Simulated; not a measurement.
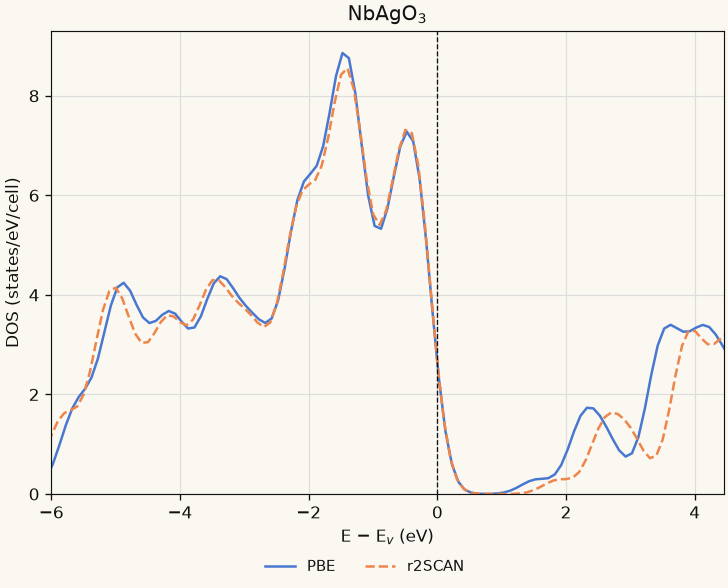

Total densities of states of cubic perovskite-type NbAgO₃, space group Pm-3m, 5 atoms in the cell, relaxed with r2SCAN (cubic a = 3.961 Å), by two methods on the same cell. The DOS curves are built from the levels of the k mesh with Gaussians 0.55 eV wide, which also blur the band edges; ripples of that width can come from the mesh. Each is counted from its own valence-band top.

### How do the methods compare?

PBE gives a gap of 1.45 eV and r2SCAN gives a gap of 1.80 eV.

Settings. PBE: built-in PAW set, no spin polarisation, no spin-orbit coupling, 6×6×6 k mesh, 420 eV cutoff, Fermi-Dirac smearing of 0.02 eV. r2SCAN: built-in PAW set, no spin polarisation, no spin-orbit coupling, 6×6×6 k mesh, 500 eV cutoff, fixed occupations.

Gaps are the smallest over all k points computed. The cell is at −0 GPa in r2SCAN and 5 GPa in PBE. LDA, GGA and most meta-GGA functionals understate gaps. The cell comes from a database of computed structures, and whether it is the stable form of this composition wasn't checked. r2SCAN: the PAW data sets were made with another functional.

Wall times with 5 atoms in the input: PBE single point, 1.1 s; r2SCAN single point, 3 s. They ran on 4 threads of Arm Neoverse V1. The times give a sense of scale, and aren't a controlled comparison. The hosts were shared, so the times are rough. The program was a development build.
